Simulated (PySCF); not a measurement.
# Energy of Pb along an even scaling of the cell

System: Pb (Fm-3m, 1 atom in the cell).
Method: Kohn-Sham DFT of a periodic cell in Gaussian orbitals, PBEsol, DZVP-MOLOPT-SR/GTH-PBE, no spin polarisation (PySCF 2.14.0).

The 7 runs differ only in the geometry, by an even scaling of the cell at fixed fractional positions. The structure derives from an entry of the Crystallography Open Database.

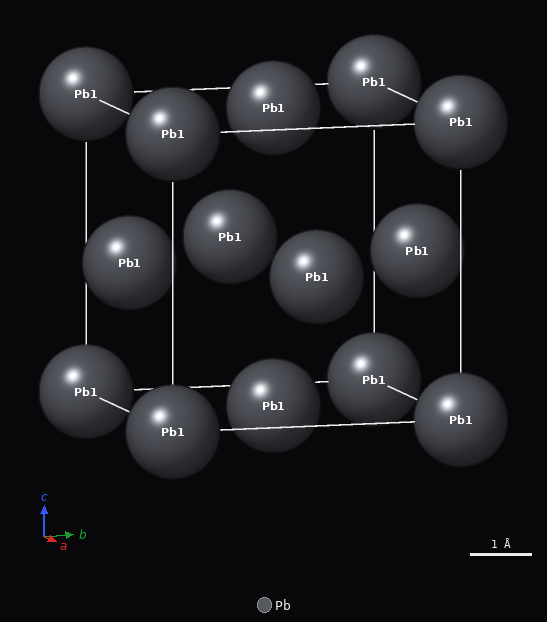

Figure 1. The structure of run 4 (spheres-only view of the cell 4 times as large as that of the calculation, set on its symmetry axes, seen slightly off an axis; atoms are numbered from 1 in the order of the input). An atom can appear more than once, as a periodic image.

## Input file of run 4
```python
import json
import numpy as np
from pyscf.pbc import gto, scf, dft, df

cell = gto.Cell()
cell.basis = 'DZVP-MOLOPT-SR-GTH-q4'
cell.pseudo = 'GTH-PBE-q4'
cell.fromfile('Pb.cif')
cell.ke_cutoff = 58  # hartree
cell.exp_to_discard = 0.02
cell.precision = 1e-08
cell.space_group_symmetry = True
cell.symmorphic = False
cell.max_memory = 5880  # MB
cell.verbose = 4
cell.build()

res = {}
kpts = cell.make_kpts([9, 9, 9], space_group_symmetry=True, time_reversal_symmetry=True)
cell.space_group_symmetry = False  # the mesh holds the operations; no search on the supercells of the integral code
mf = dft.KRKS(cell, kpts, xc='pbesol')
mf = mf.multigrid_numint()
mf = mf.smearing(sigma=0.00183747, method='fermi')  # hartree
mf.conv_tol = 1e-07
mf.max_cycle = 60

mf.kernel()
res.update(converged=bool(mf.converged), e_tot=mf.e_tot, nelec=cell.nelectron, nao=cell.nao, mesh=list(map(int, cell.mesh)), a=cell.lattice_vectors().tolist(), coords=cell.atom_coords().tolist(),
           mo_energy=[np.real(x).tolist() for x in mf.mo_energy], mo_occ=[np.real(x).tolist() for x in mf.mo_occ])
res.update(e_free=mf.e_free, e_zero=mf.e_zero)
res.update(kpts=kpts.kpts_scaled_ibz.tolist(), weights=kpts.weights_ibz.tolist())
res['parts'] = {k: float(np.real(v)) for k, v in mf.scf_summary.items() if np.isscalar(v)}
json.dump(res, open('results.json', 'w'))
if not mf.converged:
    raise SystemExit('SCF not converged')

print('levels (eV)')
for i, kp in enumerate(res['kpts'][:40]):
    print('k %7.4f %7.4f %7.4f  ' % tuple(kp), ' '.join('%.3f' % (x * 27.211386) for x in res['mo_energy'][i][:7]))

mf = mf.to_khf()  # unfold to the whole mesh
kpts = mf.kpts
# Mulliken populations
dm, s = np.asarray(mf.make_rdm1()), np.asarray(mf.get_ovlp())
sites = cell.aoslice_by_atom()[:, 2:]
tot = np.einsum('kij,kji->i', dm, s).real / len(kpts)
res['mulliken'] = [cell.atom_charge(i) - tot[a0:a1].sum() for i, (a0, a1) in enumerate(sites)]
print('Mulliken charges', np.round(res['mulliken'], 5))
res['done'] = True
json.dump(res, open('results.json', 'w'))
```

## File Pb.cif of run 4
```
data_Pb
_cell_length_a 3.50020685
_cell_length_b 3.50020685
_cell_length_c 3.50020685
_cell_angle_alpha 60.00000000
_cell_angle_beta 60.00000000
_cell_angle_gamma 60.00000000
_space_group_name_H-M_alt 'P1'
_space_group_name_Hall 'P 1'
_space_group_IT_number 1
loop_
_space_group_symop_operation_xyz
'x,y,z'
loop_
_atom_site_label
_atom_site_type_symbol
_atom_site_symmetry_multiplicity
_atom_site_Wyckoff_symbol
_atom_site_fract_x
_atom_site_fract_y
_atom_site_fract_z
_atom_site_occupancy
Pb1 Pb 1 a 0.0000000000 0.0000000000 0.0000000000 1
```

Command:
```bash
OMP_NUM_THREADS=4 python -u run.py > log
```

Lattice vectors (Å) and fractional positions of run 4:
```
   0.000000    2.475020    2.475020
   2.475020    0.000000    2.475020
   2.475020    2.475020    0.000000
Pb  0.000000  0.000000  0.000000
```

Run 6 has the same physical settings and fractional positions; its lattice vectors (Å) are:
```
   0.000000    2.507590    2.507590
   2.507590    0.000000    2.507590
   2.507590    2.507590    0.000000
```

## Results, with one run withheld

| run | volume per atom (Å³) | free energy per atom, from the lowest run given (meV) |
| --- | --- | --- |
| 1 | 28.503 | 44.11 |
| 2 | 29.110 | 26.15 |
| 3 | 29.716 | 13.12 |
| 4 | 30.323 | 4.55 |
| 5 | 30.929 | 0.00 |
| 6 | 31.535 | ? |
| 7 | 32.142 | 1.25 |

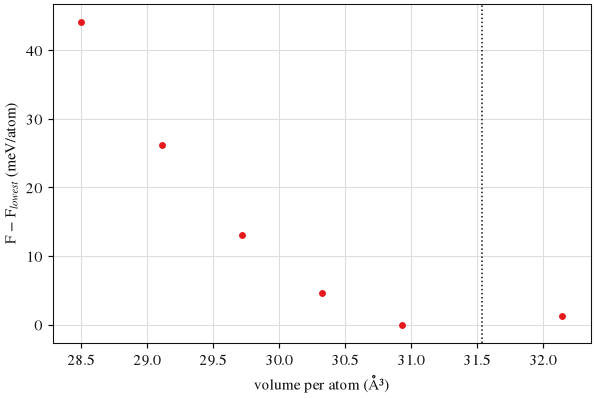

Figure 2. Free energy per atom of the runs given; the dotted line marks run 6.

Fit the runs given and predict run 6.

A cubic polynomial in V^(−2/3) (the Birch–Murnaghan form), fitted to the 6 runs given, misses them by at most 0.02 meV per atom. With x = V^(−2/3) − 0.10339 Å⁻², it reads F = 7.4816 + 5848.6 x + 1.0075e+06 x² + 2.4304e+06 x³ (meV per atom). At run 6 it gives −0.99 meV per atom, and the run itself gives −0.96. The fit has its minimum at 31.408 Å³ per atom, where V d²F/dV² gives 45.1 GPa: the bulk modulus at this level, since symmetry fixes the shape and the positions.

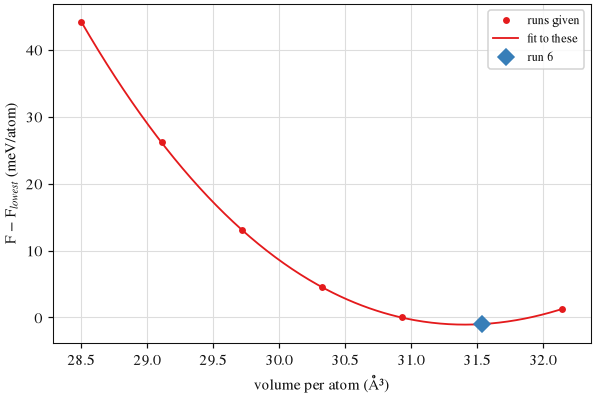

Figure 3. The fit and the withheld run.

## Output, shortened to warnings, some set-up lines, iterations and results (run 6)
```
k-points in IBZ                         weights
[...]
cycle= 1 E= -3.56959293428183  delta_E= -0.0722  |g|= 0.0468  |ddm|= 9.09
cycle= 2 E= -3.56965800662188  delta_E= -6.51e-05  |g|= 0.00288  |ddm|= 0.522
cycle= 3 E= -3.56965852315042  delta_E= -5.17e-07  |g|= 4.81e-05  |ddm|= 0.0296
cycle= 4 E= -3.5696585191694  delta_E= 3.98e-09  |g|= 8.33e-08  |ddm|= 0.000565
    sigma = 0.00183747  Optimized mu = 0.192028936365  entropy = 0.0644391881371
nelec by numeric integration = 4.000000000000002
    Total E(T) = -3.56965851916834  Free energy = -3.56977692424336  E0 = -3.56971772170585
Extra cycle  E= -3.56965851916834  delta_E= 1.06e-12  |g|= 2.59e-09  |ddm|= 2.43e-07
converged SCF energy = -3.56965851916834
levels (eV)
k  0.0000  0.0000  0.0000   -5.981 12.865 12.865 12.865 17.853 17.853 17.853
k  0.5556  0.5556  0.0000   -1.681 2.769 7.638 7.638 10.799 11.946 30.516
k  0.5556  0.5556  0.5556   -2.894 1.688 11.084 11.084 15.038 16.752 16.752
k  0.6667  0.6667  0.0000   -3.376 5.332 8.367 8.367 11.973 12.546 27.263
k  0.6667  0.6667  0.3333   -1.652 3.572 3.867 9.068 12.632 21.049 22.710
k  0.6667  0.6667  0.6667   -4.057 3.868 11.361 11.361 15.333 17.521 17.521
k  0.7778  0.4444  0.4444   -1.528 3.024 4.917 8.326 11.910 16.997 24.500
k  0.7778  0.5556  0.3333   -1.308 3.607 4.531 6.123 16.597 18.251 19.717
k  0.7778  0.7778 -0.0000   -4.825 8.255 9.756 9.756 13.888 14.874 23.334
k  0.7778  0.7778  0.2222   -2.906 3.630 7.395 9.001 12.902 17.714 21.821
k  0.7778  0.7778  0.3333   -2.032 2.245 6.434 9.367 13.143 20.392 20.571
k  0.7778  0.7778  0.4444   -2.557 3.094 6.003 10.198 14.036 19.880 20.989
k  0.7778  0.7778  0.5556   -3.694 4.965 6.579 11.335 15.666 19.528 20.378
k  0.7778  0.7778  0.7778   -5.119 6.915 11.880 11.880 16.103 18.725 18.725
k  0.8889  0.4444  0.4444   -1.247 2.432 6.222 7.721 11.244 13.317 28.384
k  0.8889  0.5556  0.3333   -1.206 3.154 4.586 6.895 13.723 17.070 23.778
k  0.8889  0.5556  0.4444   -1.557 3.004 6.362 6.675 12.905 13.917 25.300
k  0.8889  0.5556  0.5556   -2.406 3.868 6.807 8.084 11.716 13.674 26.199
k  0.8889  0.6667  0.2222   -2.449 3.861 5.232 8.739 15.761 18.884 19.073
k  0.8889  0.6667  0.3333   -1.642 2.919 5.008 7.824 14.712 19.133 21.877
k  0.8889  0.6667  0.4444   -2.058 3.375 5.809 7.557 14.154 17.409 20.830
k  0.8889  0.6667  0.5556   -3.126 4.809 7.063 8.225 13.897 14.613 22.211
k  0.8889  0.6667  0.6667   -4.025 6.011 8.702 9.138 13.325 14.886 23.341
k  0.8889  0.7778  0.4444   -2.384 2.338 7.279 9.212 15.484 16.899 21.253
k  0.8889  0.7778  0.5556   -3.491 4.321 7.467 9.975 15.581 17.686 19.402
k  0.8889  0.7778  0.6667   -4.535 6.694 8.410 10.984 16.110 16.343 19.926
k  0.8889  0.8889 -0.0000   -5.711 11.055 11.602 11.602 16.154 19.705 19.775
k  0.8889  0.8889  0.1111   -5.195 8.075 10.764 11.231 15.916 17.946 19.897
k  0.8889  0.8889  0.2222   -4.253 4.960 10.273 10.397 15.266 18.087 19.818
k  0.8889  0.8889  0.3333   -3.059 2.466 9.587 10.208 14.824 17.766 18.468
k  0.8889  0.8889  0.4444   -2.511 1.591 9.036 10.579 15.090 17.592 17.665
[...]
```

Notes: Spin–orbit coupling is left out, which matters for Pb.

Run times: 7 timed runs behind this took 23 to 28 s of wall time each (median 26 s), on 4 threads of AMD EPYC 7R43 (Zen 3). The hosts were shared with other jobs, which can slow a run.
